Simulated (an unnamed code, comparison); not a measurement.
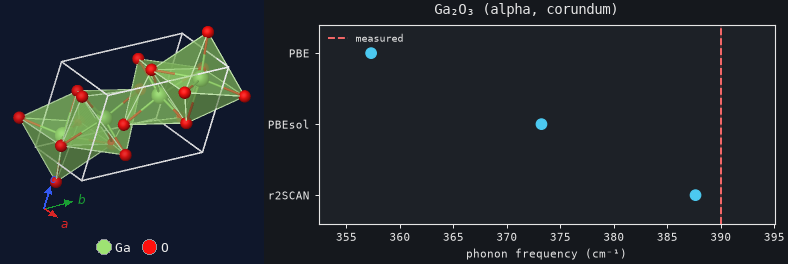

Computed with the unnamed code: density functional and related methods for the ideal system with static nuclei, beside a published experiment.

- measurement temperature: 300 K

Cell as given: a = 5.346 Å, b = 5.346 Å, c = 5.346 Å, α = 55.75°, β = 55.75°, γ = 55.75°; 10 atoms.

Figure. Longitudinal (LO) partner of zone-centre mode Eu no. 2: LO level 2 of that symmetry counted upwards, wave vector along the dipole (a or b) by several levels of theory beside the measured value for Ga₂O₃ (alpha, corundum), space group R-3c (No. 167). The cell is drawn beside the plot.

The measurement: infrared spectroscopic ellipsometry; epitaxial films on m-plane and c-plane sapphire.

Settings: PBE: 420 eV, k mesh 9×9×9, own relaxed cell; PBEsol: 420 eV, k mesh 6×6×6, own relaxed cell; r2SCAN: 500 eV, k mesh 6×6×6, own relaxed cell.

Where a cell is printed it is the start; the values come from the cell relaxed at the level named.

The measured value is 390.0 ± 0.1 cm⁻¹. Nearest: r2SCAN. From nearest to farthest: r2SCAN 387.6 (−0.6 %); PBEsol 373.2 (−4.3 %); PBE 357.3 (−8.4 %) (values in cm⁻¹). All levels lie below the measurement.

Keep in mind: about the measurement and the calculation: same LO level, second of Eu symmetry counted upwards; runs made as convergence tests (coarser mesh, lower cutoff, thinner slab) are left out here.

Notes kept with the whole set of runs made for this paper; some concern runs or levels that aren't shown here:
- Warning in the output of PBE, coarse k mesh gamma on 3×3×3: WARN: field response: ε∞ stands inside a basis, on 6×6×6 points; the force constants stand on the 3×3×3 k-mesh, whose period is 10.74 times the interband length at k = (0.0000, 0.0000, 0.0000), direct gap 2.636 eV, under 14: take them and everything formed from them as unconverged, and compare with a denser kpoints.mp_grid
- The levels marked 'coarse k mesh' or 'cutoff lowered' are unconverged on purpose, to show what the saving costs.
- The runs used are flagged as follows: the k mesh is coarse for the response to a field (PBE, coarse k mesh gamma on 3×3×3).
- A check of the database entry that serves as start cell says: measured hot, at 773 K. It is no reference to that extent; relaxed levels don't depend on it.
- Finished on this crystal but giving none of the quantities compared: PBEsol+SOC, G0W0 on PBE, dielectric-dependent PBE0, r2SCANh.

Timing: 12 of the runs behind this (unnamed code) took 10 s to 38 min of wall time each (median 1.9 min), on 1 to 4 threads of various AMD EPYC, Arm Neoverse and Intel Xeon processors. Among them: PBEsol cell relaxation (10 atoms), 10 s on 4 threads; r2SCAN cell relaxation (10 atoms), 12 s on 4 threads; PBE cell relaxation (2 runs, 10 atoms), 10 to 34 s each on 1 to 4 threads; r2SCAN phonon run, 7.7 min on 4 threads; PBEsol phonon run, 8.7 min on 4 threads; PBE phonon run (2 runs), 3.3 to 38 min each on 1 to 4 threads. Launch command of the longest: `dft run input.yaml --threads 4 --pin off --max-ram 10240MiB --backend cpu --events-out ev --progress --plain --runs-dir out`. Each time covers all that its run computed. The hosts were shared with other jobs. The unnamed code was a development build.
